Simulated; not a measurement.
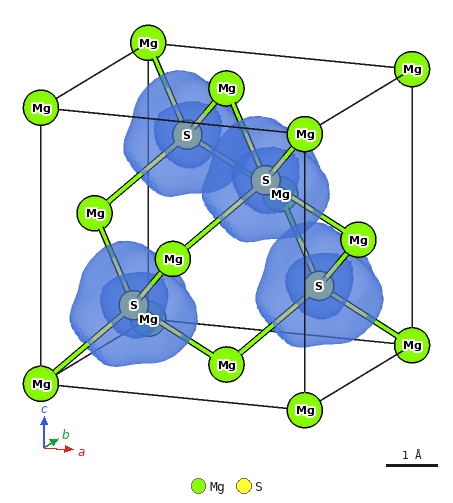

MgS. Isosurface of the ELF at 0.8 (blue), seen slightly off an axis. Only the valence region is drawn (cores and ρ < 0.01 e/Å³ removed). Sticks mark near contacts.

Space group F-43m; a cell that goes back to a database of computed crystals (as listed there, or changed since), not necessarily the ambient phase; started from the database structure prototype, which need not be the ambient phase.

These are results of an electronic-structure code, DFT, HSE06, plane waves, PAW, not measurements.

Core electrons are frozen (PAW), and the valence fields are smoothed inside the atomic spheres.

Q: Identify the bonds, lone pairs and shells in this picture.

A: The surface consists of four regions wrapped around S (the valence shell of each), counted in one cell of 8 atoms. Any copies at cell faces, edges or corners count once. Profiles from the grid: Mg–S (2.45 Å): the ELF peaks at about 0.90 in the valence shell of S, 0.9 Å from its nucleus, and falls to about 0.05 next to Mg; a closed-shell, largely ionic contact.

Q: Metal or insulator at this level of theory?

A: It is gapped, with a Kohn–Sham gap of 4.5 eV on the k-point mesh, an upper bound to the gap of this method.

Cost: the HSE06 single point behind this (2 atoms in its input) took 13 s (wall time) on 4 threads of Arm Neoverse V2, with a peak memory of 0.95 GiB. The command was `dft run input.yaml --threads 4 --pin off --max-ram 4608MiB --backend cpu --events-out ev --progress --plain --runs-dir out`. The host was shared, so the time is rough. The program was a development build.
